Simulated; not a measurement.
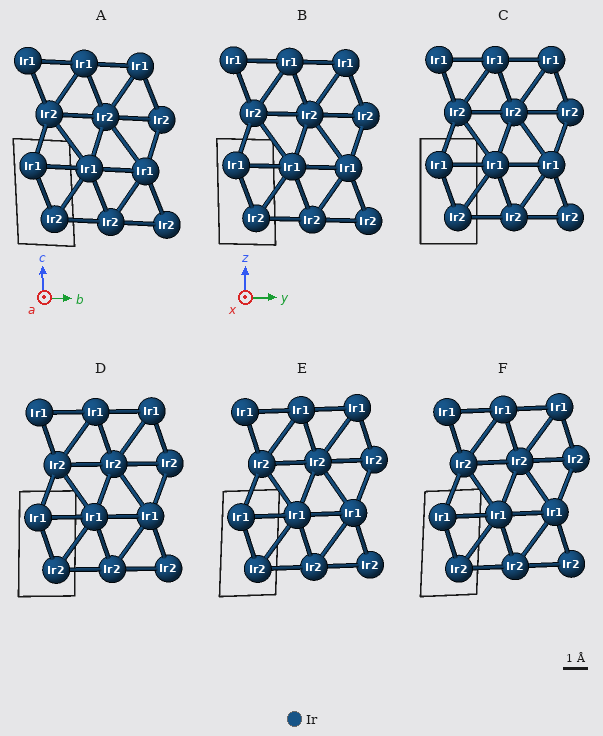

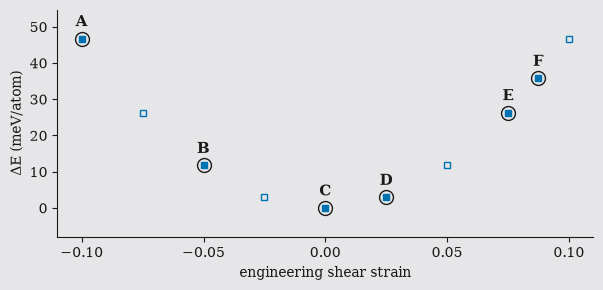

A scan of crystalline Ir (P6_3/mmc): the cell is strained in shear in the yz plane, with the atoms kept at their fractional coordinates. x, y and z are the Cartesian axes of the input. The lettered frames are marked on the plot. Hollow markers are points alike by symmetry, not computed again. The picture is a ball-and-stick view of the cell of the calculation, repeated 3 × 3 × 2 with one cell outlined, seen along the a axis.

Method: DFT PBEsol, scalar-relativistic, plane waves, PAW. Set-up: plane-wave cutoff 420 eV; k-point mesh 24 × 24 × 14; occupations gaussian; smearing width 0.15 eV; no spin polarisation. Energies (free energies at the smearing named) are counted from the relaxed crystal.

### What does the scan show?

Of the computed points the lowest is at the strain 0.00, 0.0 meV/atom. The distortion takes the space group from P6_3/mmc to C2/m. At the strain −0.10 the cell of the drawing goes b 2.719 → 2.722 Å, c 4.408 → 4.413 Å, α 90.0° → 95.0°.

The computed points:

```csv
engineering shear strain,ΔE (meV/atom)
−0.1000,46.8
−0.0750,26.3
−0.0500,11.7
−0.0250,2.9
0.0000,0.0
0.0250,2.9
0.0500,11.7
0.0750,26.3
0.0875,35.8
0.1000,46.8
```

Points that are alike by symmetry were computed once.

Time and hardware: 6 of the runs behind this (PBEsol single point; inputs of 2 atoms) needed 12 to 55 s of wall time each (median 37 s), on one thread of Intel Xeon Platinum 8488C (Sapphire Rapids). Launch command: `dft run input.yaml --threads 1 --pin off --max-ram 2560MiB --backend cpu --events-out ev --progress --plain --runs-dir out`. The hosts were shared with other jobs. The program was a development build.
